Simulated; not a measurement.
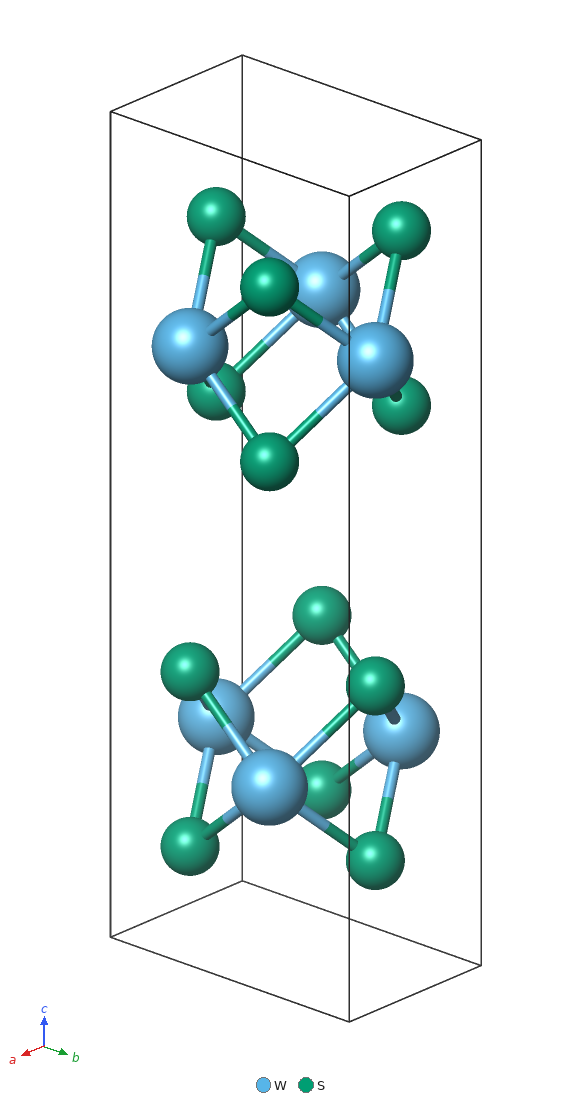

An orthographic ball-and-stick view of the structure, from a general direction. The box is the conventional unit cell; atoms on or close to its faces, edges and corners are drawn wherever they repeat.

Which compound is drawn?

Answer. WS₂. The cell holds 4 W, 8 S, counting shared atoms by their share.

What are the crystal system and the lattice centring?

Answer. Base-centred monoclinic.

Space group?

Answer. C2/c (No. 15), with W on 4e and S on 8f.

How far does the bonding extend?

Answer. The bonds build WS2 layers parallel to (001).

The structure was taken from a structure as deposited in the Crystallography Open Database. The cell was then strained or its atoms displaced on purpose. The program was used for an electronic-structure calculation on it.

Cost: the PBE single point behind this (6 atoms in its input) took 5.9 s on 4 threads of Intel Xeon 6975P-C (Granite Rapids), with a peak memory of 0.79 GiB. The host was shared, and the program was a development build.
